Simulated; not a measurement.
# BaP2Rh2 (I4/mmm): settings compared

One crystal, BaP2Rh2, is run at these levels: RPBE, revPBE, BLYP; tasks: relaxation of cell and atoms.

All numbers are computed with an electronic-structure code; they aren't measurements. Logs are shortened: lines on timing, memory, paths and dates and some standing lists are left out, and cuts for length are marked.

## 1. The crystal as given

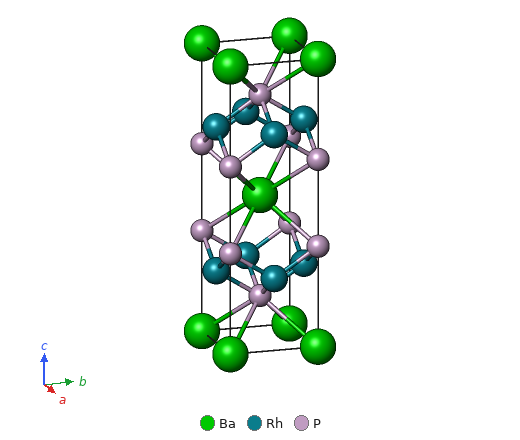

The structure, seen slightly off an axis (barium green, rhodium blue, phosphorus pink).

The cell is a database's computed one.

## 2. Relaxation of cell and atoms, RPBE

input.yaml reads:

```yaml
crystal:
  lattice:
    - [-1.9750285596, 1.9750285596, 6.3954343597]
    - [1.9750285596, -1.9750285596, 6.3954343597]
    - [1.9750285596, 1.9750285596, -6.3954343597]
  atoms:
    - { symbol: Ba, position: [0.0, 0.0, 0.0] }
    - { symbol: Rh, position: [0.25, 0.75, 0.5] }
    - { symbol: Rh, position: [0.75, 0.25, 0.5] }
    - { symbol: P, position: [0.34906778, 0.34906778, 0.0] }
    - { symbol: P, position: [0.65093222, 0.65093222, 0.0] }
hamiltonian:
  xc: rpbe
  pseudopotentials: { kind: paw }
kpoints:
  mp_grid: { grid: [9, 9, 9] }
scf:
  occupations: { method: fermi_dirac, width: 0.05 }
output:
  forces: true
  stress: true
relax:
  f_tol: 0.01
  max_steps: 40
  cell: { stress_tol: 0.05 }
```

Potentials or basis: built-in PAW.

Run with:

```sh
$ dft run input.yaml --threads 2 --pin off --max-ram 5632MiB --backend cpu --events-out ev --progress --plain --runs-dir out
```

Log:

```text
Warning: RAYON_NUM_THREADS=2 ignored (pool sized by the plan → 2); use --threads N
basis.fft_grid_basis auto: the FFT boxes are laid along the combinations [[1, 0, 1], [0, 1, 1], [0, 0, 1]] of the cell's own vectors, 3.950, 3.950 and 6.979 Å long. The dense box has 27×27×48 points. Along the cell's own vectors, as sized, it would have 48×48×48, 3.16 times as many. Of the 16 symmetry operations that the crystal satisfies within crystal.symmetry.tolerance (time reversal apart; of a slab, those that keep its plane) the dense box along the cell's own vectors carries 16, and the one as laid loses 12 of those. basis.fft_grid_basis: typed keeps the cell's own vectors: state it where this run's energies or levels are differenced outside the engine with another run's, or held beside a run that keeps those vectors.
Engine: dft, x86_64-unknown-linux-gnu
Pseudopotentials: kind: paw
Pseudopotential: Ba, paw, valence charge 10, recommended cutoff 420 eV (normal), Ba.paw
Pseudopotential: Rh, paw, valence charge 17, recommended cutoff 420 eV (normal), Rh.paw
Pseudopotential: P, paw, valence charge 5, recommended cutoff 420 eV (normal), P.paw
Functional definition: RPBE
  parameter kappa = 0.804
  parameter beta = 0.06672455060314922
  exchange = rpbe_x(kappa = kappa, mu = beta*pi^2/3)
  correlation = pbe_c(beta = beta)
Crystal: 5 atoms, lattice volume = 99.788 Å³
Basis set: ecut = 420 eV, 1977 PW (Γ), FFT grids on a1+a3, a2+a3, a3, exchange–correlation on 54×54×96 points (8 copies of the dense FFT grid, shifted against one another)
Bands: 33, of which v1, the nominal top of the filled ones, is band 27 counted from 1 (26 counted from 0)
Symmetry: 16 space group operations
Space group: I4/mmm (ITA 139), of the structure as read, at distance tolerance 4.6e-5 Å
k-points: 75 of 729
Non-local potential: Ba, projectors of the file, l = 0: 3, l = 1: 2, l = 2: 2, l = 3: 2
Non-local potential: Rh, projectors of the file, l = 0: 3, l = 1: 2, l = 2: 2, l = 3: 1
Non-local potential: P, projectors of the file, l = 0: 2, l = 1: 2, l = 2: 2
PAW form: soft (Blöchl's): semilocal exchange-correlation on the pseudo side does not see the compensation charge
PAW frozen core: Ba, regenerated for the run's functional, and the local potential with it (the file was generated under x = pbe(κ = 0.804, μ = 0.2195149727645171), c = pbe(β = 0.06672455060314922))
PAW frozen core: Rh, regenerated for the run's functional, and the local potential with it (the file was generated under x = pbe(κ = 0.804, μ = 0.2195149727645171), c = pbe(β = 0.06672455060314922))
PAW frozen core: P, regenerated for the run's functional, and the local potential with it (the file was generated under x = pbe(κ = 0.804, μ = 0.2195149727645171), c = pbe(β = 0.06672455060314922))
PAW one-centre angular grid: Ba, 194 points (default); XC on 64 Gauss nodes
PAW one-centre angular grid: Rh, 590 points (default); XC on 64 Gauss nodes
PAW one-centre angular grid: P, 110 points (default); XC on 64 Gauss nodes
Initial density: superposition of atomic densities (neutral atoms: chi_scale 0, normalization atom), corrected by the library's trained network
Initial wavefunctions: pseudopotential atomic-orbital guess
Functional: x = rpbe, c = pbe(β = 0.06672455060314922)
SCF iter   1: F=—  HF=-20302.576090 eV  |F-HF|=—  |Δ(HF+E_count)|=         —  Δρ=3.21e-3  dr2=1.27e-2  ethr=1.77e-3  ⟨swp⟩=8.3  Hψ=12182  notcnv=0
preconditioner: auto → Kerker (q_TF=auto, 2.463 Å⁻¹)  [metal: Δε(μ)=0.009 eV  Ē_g=8.296 eV  σ=0.050 eV  W_gap=0.05  n_scr=32 (ndim 8)  ℏωp=22.3 eV  f_vac=0.000  D(μ)=3.47/eV (n_scr^D=32)]
SCF iter   2: F=—  HF=-20302.575224 eV  |F-HF|=—  |Δ(HF+E_count)|=   8.67e-4  Δρ=1.66e-3  dr2=3.03e-3  ethr=2.35e-5  ⟨swp⟩=2.0  Hψ=5189  notcnv=0  defer=3
SCF iter   3: F=—  HF=-20302.575759 eV  |F-HF|=—  |Δ(HF+E_count)|=   5.35e-4  Δρ=6.69e-4  dr2=9.83e-4  ethr=5.60e-6  ⟨swp⟩=1.9  Hψ=2907  notcnv=0  defer=3
SCF iter   4: F=—  HF=-20302.575910 eV  |F-HF|=—  |Δ(HF+E_count)|=   1.51e-4  Δρ=2.58e-4  dr2=2.23e-4  ethr=1.82e-6  ⟨swp⟩=2.0  Hψ=3763  notcnv=0  defer=3
SCF iter   5: F=—  HF=-20302.575915 eV  |F-HF|=—  |Δ(HF+E_count)|=   4.65e-6  Δρ=6.72e-5  dr2=2.41e-5  ethr=4.12e-7  ⟨swp⟩=2.1  Hψ=3787  notcnv=0  defer=3
SCF iter   6: F=—  HF=-20302.575932 eV  |F-HF|=—  |Δ(HF+E_count)|=   1.68e-5  Δρ=2.57e-5  dr2=1.95e-6  ethr=4.45e-8  ⟨swp⟩=2.1  Hψ=4148  notcnv=0  defer=3
SCF iter   7: F=—  HF=-20302.575931 eV  |F-HF|=—  |Δ(HF+E_count)|=   1.80e-7  Δρ=6.94e-6  dr2=1.03e-7  ethr=3.61e-9  ⟨swp⟩=1.9  Hψ=3157  notcnv=0  defer=3
SCF iter   8: F=-20302.575931 eV  HF=-20302.575931 eV  |F-HF|=1.89e-10  |Δ(HF+E_count)|=   1.31e-8  Δρ=1.82e-6  dr2=4.03e-9  ethr=1.85e-10  ⟨swp⟩=5.3  Hψ=9786  notcnv=0
SCF 1 converged in 8 iterations: F = -20302.575931 eV  dr2 = 4.03e-9
relax step   1: F+E_penalty+E_count = -20302.57593147 eV  Δ(F+E_penalty+E_count) = +0.000e0 eV  max|allowed force component| = 4.893e-1 eV/Å  Δτ_max = 0.0000 Å  P = +3.866 GPa  Ω = 99.788 Å³  (8 SCF iters, dr2 threshold 1.00e-7 eV, accepted)
Crystal: 5 atoms, lattice volume = 103.220 Å³
Basis set: ecut = 420 eV, 1993 PW (Γ), FFT grids on a1+a3, a2+a3, a3, exchange–correlation on 54×54×96 points (8 copies of the dense FFT grid, shifted against one another)
[... 13 lines left out ...]
Crystal: 5 atoms, lattice volume = 102.773 Å³
iter 1 solved again at ethr=8.62e-6 eV; its pass at ethr=3.10e-3 eV (dr2=4.65e-3 eV) is discarded
SCF iter   1: F=—  HF=-20302.615856 eV  |F-HF|=—  |Δ(HF+E_count)|=         —  Δρ=1.51e-3  dr2=4.53e-3  ethr=8.62e-6  ⟨swp⟩=3.3  Hψ=13680  notcnv=0
preconditioner: auto → Kerker (q_TF=auto, 2.451 Å⁻¹)  [metal: Δε(μ)=0.013 eV  Ē_g=8.119 eV  σ=0.050 eV  W_gap=0.06  n_scr=32 (ndim 8)  ℏωp=22.0 eV  f_vac=0.000  D(μ)=3.59/eV (n_scr^D=32)]
SCF iter   2: F=—  HF=-20302.615455 eV  |F-HF|=—  |Δ(HF+E_count)|=   4.02e-4  Δρ=6.37e-4  dr2=1.24e-3  ethr=8.39e-6  ⟨swp⟩=1.1  Hψ=2490  notcnv=0
SCF iter   3: F=—  HF=-20302.615291 eV  |F-HF|=—  |Δ(HF+E_count)|=   1.64e-4  Δρ=1.52e-4  dr2=1.20e-4  ethr=2.30e-6  ⟨swp⟩=1.7  Hψ=3035  notcnv=0
SCF iter   4: F=—  HF=-20302.615294 eV  |F-HF|=—  |Δ(HF+E_count)|=   3.14e-6  Δρ=4.98e-5  dr2=4.08e-6  ethr=2.22e-7  ⟨swp⟩=2.0  Hψ=4110  notcnv=0
iter 5 did not close the SCF: its close was put off for the readings that it lacked (scf_convergence_deferred on its scf_iter line)
SCF iter   5: F=-20302.615294 eV  HF=-20302.615294 eV  |F-HF|=1.84e-7  |Δ(HF+E_count)|=   4.57e-7  Δρ=1.42e-5  dr2=3.24e-7  ethr=7.56e-9  ⟨swp⟩=2.0  Hψ=4178  notcnv=0
SCF iter   6: F=-20302.615294 eV  HF=-20302.615294 eV  |F-HF|=2.35e-8  |Δ(HF+E_count)|=   8.29e-9  Δρ=5.63e-6  dr2=3.75e-8  ethr=6.00e-10  ⟨swp⟩=4.0  Hψ=11331  notcnv=0
SCF 3 converged in 6 iterations: F = -20302.615294 eV  dr2 = 3.75e-8
relax step   3: F+E_penalty+E_count = -20302.61529377 eV  Δ(F+E_penalty+E_count) = -2.343e-3 eV  max|allowed force component| = 3.289e-4 eV/Å  Δτ_max = 0.0146 Å  P = +0.008 GPa  Ω = 102.773 Å³  energy of the carried Pulay correction = -9.471e-4 eV  (6 SCF iters, dr2 threshold 5.00e-7 eV, accepted)
Initial wavefunctions: pseudopotential atomic-orbital guess (no wavefunctions were taken with the density)
iter 1 solved again at ethr=1.25e-6 eV; its pass at ethr=3.10e-3 eV (dr2=6.74e-4 eV) is discarded
SCF iter   1: F=—  HF=-20302.615595 eV  |F-HF|=—  |Δ(HF+E_count)|=         —  Δρ=2.28e-4  dr2=1.72e-6  ethr=1.25e-6  ⟨swp⟩=3.0  Hψ=19210  notcnv=0
eigensolver tolerance schedule: the retry pair's looser diagonalisation over-reported the residual by 391.06 of it (diagonalisation noise at 0.19 of the residual, at the tolerance the schedule requests for it); recorded, not acted on — ethr = c·dr2/N_el stays at c = 1.0e-1
preconditioner: auto → Kerker (q_TF=auto, 2.451 Å⁻¹)  [metal: Δε(μ)=0.009 eV  Ē_g=8.126 eV  σ=0.050 eV  W_gap=0.04  n_scr=32 (ndim 8)  ℏωp=22.0 eV  f_vac=0.000  D(μ)=3.66/eV (n_scr^D=32)]
SCF iter   2: F=—  HF=-20302.616085 eV  |F-HF|=—  |Δ(HF+E_count)|=   4.89e-4  Δρ=1.15e-4  dr2=4.03e-7  ethr=3.18e-9  ⟨swp⟩=2.9  Hψ=5318  notcnv=0
SCF iter   3: F=—  HF=-20302.616246 eV  |F-HF|=—  |Δ(HF+E_count)|=   1.61e-4  Δρ=4.83e-6  dr2=5.51e-9  ethr=7.46e-10  ⟨swp⟩=2.0  Hψ=4518  notcnv=0
SCF iter   4: F=—  HF=-20302.616246 eV  |F-HF|=—  |Δ(HF+E_count)|=   1.85e-7  Δρ=9.48e-7  dr2=1.19e-9  ethr=1.02e-11  ⟨swp⟩=2.4  Hψ=4628  notcnv=0
SCF iter   5: F=—  HF=-20302.616246 eV  |F-HF|=—  |Δ(HF+E_count)|=   2.38e-9  Δρ=3.55e-7  dr2=3.39e-10  ethr=2.20e-12  ⟨swp⟩=1.5  Hψ=2968  notcnv=0
SCF iter   6: F=-20302.616246 eV  HF=-20302.616246 eV  |F-HF|=1.09e-11  |Δ(HF+E_count)|=  7.28e-12  Δρ=1.05e-7  dr2=2.94e-11  ethr=1.00e-12  ⟨swp⟩=4.4  Hψ=11457  notcnv=0
SCF 4 converged in 6 iterations: F = -20302.616246 eV  dr2 = 2.94e-11
relax step   4: F+E_penalty+E_count = -20302.61624573 eV  Δ(F+E_penalty+E_count) = -9.520e-4 eV  max|allowed force component| = 3.504e-5 eV/Å  Δτ_max = 0.0000 Å  P = +0.007 GPa  Ω = 102.773 Å³  stress off target by 2.67e-2 GPa  SCF on the basis re-selected at this cell (its energy is not comparable with the rows above)  (6 SCF iters)
basis re-selected at this cell: Δ(F+E_penalty+E_count) = -9.520e-4 eV, ΔP = -0.001 GPa vs the last step (what re-selecting the basis moved, of the pressure what is left beyond the Pulay correction that the steps carried, after the strain that the cell walked since its last selection, with what the two solves' SCF thresholds leave and, on support functions, any second-order correction that the steps lacked; it is no measure of the basis error at this ecutwfc). This SCF's stress stands 2.67e-2 GPa from its target on what of the cell is left free (relax.cell.stress_tol is 5.00e-2 GPa) and its largest allowed force component is 3.50e-5 eV/Å (relax.f_tol is 1.00e-2 eV/Å): within both
SCF converged after 6 iterations
Free energy (F): -20302.616246 eV
Harris-Foulkes:  -20302.616246 eV  (|F-HF|=1.09e-11)
Internal energy: -20302.585509 eV  (E = F + TS)
E sigma→0 (E₀):  -20302.600877 eV
Entropy (-TS):   -0.030737 eV (-6.147 meV/atom)
Fermi energy:    13.032639 eV
--- Per-component energies (eV) ---
  E_band       = -453.336512
  E_kinetic    = 1461.174542
  E_local      = -6789.101186  (includes V_loc(G=0)·N_el)
  E_nonlocal   = 828.662818
  E_hartree    = 2727.534353
  E_xc         = -738.310685
  E_vxc        = -817.500408  (∫ρ·V_xc dr)
  E_paw        = -13569.004221  (= ΣΔE_a)
  E_vpaw       = -591.643186  (= ΣTr[D̂ρ^β])
  E_aug_tail   = 0.001857  (compensation charges beyond the density's cutoff)
  E_ewald      = -4223.223717
  E_core_change = -0.319269  (= ΣΔE_core)
  E_smearing   = -0.030737  (= −TS)
  E_closure    = -0.000000  (closes the sum)
  Σ components = -20302.616246   (vs F -20302.616246, Δ=0.00e0)
--- Forces (eV/Å), atoms counted from 1 ---
  atom   1  Ba     0.00000000     0.00000000     0.00000000
  atom   2  Rh     0.00000000    -0.00000000     0.00000000
  atom   3  Rh     0.00000000    -0.00000000     0.00000000
  atom   4  P     -0.00000000     0.00000000    -0.00003504
  atom   5  P     -0.00000000     0.00000000     0.00003504
  max |Σ_I F_I| component: 4.34e-18 eV/Å
--- Stress (GPa, compression-positive) ---
       -0.003136       0.000000       0.000000
        0.000000      -0.003136       0.000000
        0.000000      -0.000000       0.026700
  P = ⅓ Tr σ = 0.0068 GPa (0.068 kbar)
--- Relaxed structure (3 steps of the walk, 3 accepted, 1 SCFs on fresh bases) ---
  F+E_penalty+E_count = -20302.61624573 eV   max|allowed force component| = 3.504e-5 eV/Å   (the final SCF, on the basis selected at the relaxed cell)
  cell:  # Å, volume = 102.7733 Å³
    - [-1.9990174845513407, 1.9990174845513407, 6.429647237348102]
    - [1.9990174845513407, -1.9990174845513407, 6.429647237348102]
    - [1.9990174845513407, 1.9990174845513407, -6.429647237348102]
  atoms:
    - { symbol: Ba, position: [1.7369686614225732e-35, -3.108259709914078e-35, -1.3712910484915048e-35] }
    - { symbol: Rh, position: [0.25000000000000006, 0.75, 0.5] }
    - { symbol: Rh, position: [0.75, 0.25000000000000006, 0.5] }
    - { symbol: P, position: [0.34971991165502114, 0.34971991165502114, -1.8338553743742249e-34] }
    - { symbol: P, position: [0.6502800883449787, 0.6502800883449787, -2.456394658526132e-34] }
```

Wall time 8.2 s (2 threads of AMD EPYC 9R45 (Zen 5), shared host); peak memory 0.59 GiB.

Results:

```
Free energy                : -20302.6162 eV
Relaxed volume             : 20.55 Å³/atom
Relaxed cell               : a = 7.024 Å, b = 7.024 Å, c = 7.024 Å, α = 146.93°, β = 146.93°, γ = 47.47°
Space group after relaxing : I4/mmm (No. 139)
Energy gained by relaxing  : 8.1 meV/atom
Ionic steps                : 4
Pressure after relaxing    : 0.0 GPa
```

The path:
```csv
step,energy change (eV),largest force (eV/Å),volume (Å³)
1,0.0000,0.4893,99.79
2,-0.0370,0.1568,103.22
3,-0.0394,0.0003,102.77
4,-0.0403,0.0000,102.77
```

Final structure:
```
Ba Rh P
1.0
    -1.99902    1.99902    6.42965
     1.99902   -1.99902    6.42965
     1.99902    1.99902   -6.42965
Ba Rh P
1 2 2
Direct
  0.00000 0.00000 0.00000
  0.25000 0.75000 0.50000
  0.75000 0.25000 0.50000
  0.34972 0.34972 0.00000
  0.65028 0.65028 0.00000
```

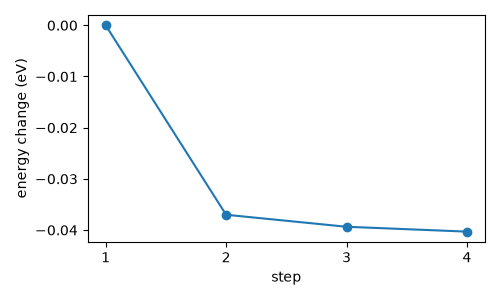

Energy along the run.

Caveat: the plane-wave basis is chosen anew once the cell has moved, so the energies of steps on either side of that aren't comparable. Zero-point motion and thermal expansion aren't in these numbers.

## 3. Relaxation of cell and atoms, revPBE

input.yaml, as its differences from that of step 2:

```diff
@@ -12,3 +12,3 @@
 hamiltonian:
-  xc: rpbe
+  xc: revpbe
   pseudopotentials: { kind: paw }
```

Potentials or basis: built-in PAW.

Run with:

```sh
$ dft run input.yaml --threads 2 --pin off --max-ram 5632MiB --backend cpu --events-out ev --progress --plain --runs-dir out
```

Wall time 7.8 s (2 threads of AMD EPYC 9R45 (Zen 5), shared host); peak memory 0.59 GiB.

It converged, with:

| Item | Value |
| --- | --- |
| Free energy | -20293.7216 eV |
| Relaxed volume | 20.39 Å³/atom |
| Relaxed cell | a = 7.005 Å, b = 7.005 Å, c = 7.005 Å, α = 146.93°, β = 146.93°, γ = 47.47° |
| Space group after relaxing | I4/mmm (No. 139) |
| Energy gained by relaxing | 5.6 meV/atom |
| Ionic steps | 4 |
| Pressure after relaxing | 0.0 GPa |
| Largest force after relaxing | 0.009 eV/Å |

Forces on the atoms (eV/Å):
```
Ba   0.000  0.000  0.000
Rh   0.000  0.000  0.000
Rh   0.000  0.000  0.000
P    0.000  0.000 -0.009
P    0.000  0.000  0.009
```

The path:
| step | energy change (eV) | largest force (eV/Å) | volume (Å³) |
| --- | --- | --- | --- |
| 1 | 0.0000 | 0.4587 | 99.79 |
| 2 | -0.0262 | 0.1235 | 102.25 |
| 3 | -0.0275 | 0.0089 | 101.96 |
| 4 | -0.0282 | 0.0092 | 101.96 |

Final structure:
```
CELL_PARAMETERS angstrom
-1.99370 1.99370 6.41281
1.99370 -1.99370 6.41281
1.99370 1.99370 -6.41281
ATOMIC_POSITIONS crystal
Ba 0.00000 0.00000 0.00000
Rh 0.25000 0.75000 0.50000
Rh 0.75000 0.25000 0.50000
P 0.35012 0.35012 0.00000
P 0.64988 0.64988 0.00000
```

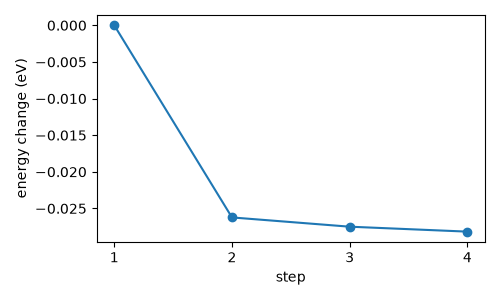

Energy along the run.

Caveat: the plane-wave basis is chosen anew once the cell has moved, so the energies of steps on either side of that aren't comparable.

## 4. Relaxation of cell and atoms, BLYP

input.yaml, as its differences from that of step 3:

```diff
@@ -12,3 +12,3 @@
 hamiltonian:
-  xc: revpbe
+  xc: blyp
   pseudopotentials: { kind: paw }
```

Run with:

```sh
$ dft run input.yaml --threads 2 --pin off --max-ram 5632MiB --backend cpu --events-out ev --progress --plain --runs-dir out
```

Run time: 14 s. Hardware: 2 threads of AMD EPYC 9R45 (Zen 5), shared host; peak memory 0.61 GiB.

It converged, with:

```
Free energy                : -20326.6621 eV
Relaxed volume             : 21.37 Å³/atom
Relaxed cell               : a = 7.098 Å, b = 7.098 Å, c = 7.098 Å, α = 146.79°, β = 146.79°, γ = 47.67°
Space group after relaxing : I4/mmm (No. 139)
Energy gained by relaxing  : 33.2 meV/atom
Ionic steps                : 7
Pressure after relaxing    : 0.0 GPa
```

Step by step:
| step | energy change (eV) | largest force (eV/Å) | volume (Å³) |
| --- | --- | --- | --- |
| 1 | 0.0000 | 0.7659 | 99.79 |
| 2 | -0.1484 | 0.3380 | 108.41 |
| 3 | -0.1636 | 0.0616 | 107.07 |
| 4 | -0.1641 | 0.0025 | 106.82 |
| 5 | -0.1662 | 0.0019 | 106.82 |
| 6 | -0.1662 | 0.0006 | 106.87 |
| 7 | -0.1662 | 0.0006 | 106.87 |

Final structure:
```cif
data_structure
_symmetry_space_group_name_H-M 'P 1'
_symmetry_Int_Tables_number 1
_cell_length_a 7.0983
_cell_length_b 7.0983
_cell_length_c 7.0983
_cell_angle_alpha 146.790
_cell_angle_beta 146.790
_cell_angle_gamma 47.674
_cell_volume 106.87
loop_
_atom_site_label
_atom_site_type_symbol
_atom_site_fract_x
_atom_site_fract_y
_atom_site_fract_z
_atom_site_occupancy
Ba1 Ba 0.00000 0.00000 0.00000 1
Rh1 Rh 0.25000 0.75000 0.50000 1
Rh2 Rh 0.75000 0.25000 0.50000 1
P1 P 0.34883 0.34883 0.00000 1
P2 P 0.65117 0.65117 0.00000 1
```

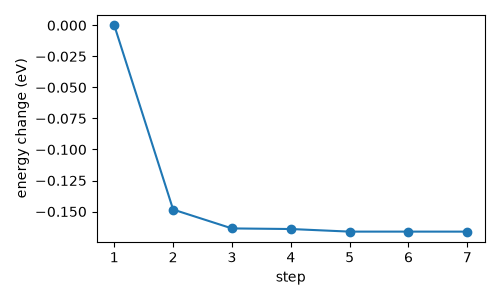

Energy along the run.

Caveat: the plane-wave basis is chosen anew once the cell has moved, so the energies of steps on either side of that aren't comparable.

## 5. Summary

```tsv
level	pressure (GPa)	V0 (Å³/atom)
RPBE	0.0	20.55
revPBE	0.0	20.39
BLYP	0.0	21.37
```

Alike in all rows: task relaxation of cell and atoms; potentials or basis built-in PAW; no spin polarisation; cell relaxed; k mesh 9 × 9 × 9; cutoff (eV) 420; smearing fermi-dirac 0.05 eV.

Caveats: the plane-wave basis is chosen anew once the cell has moved, so the energies of steps on either side of that aren't comparable.

Absolute energies hang on the potentials; compare differences alone.
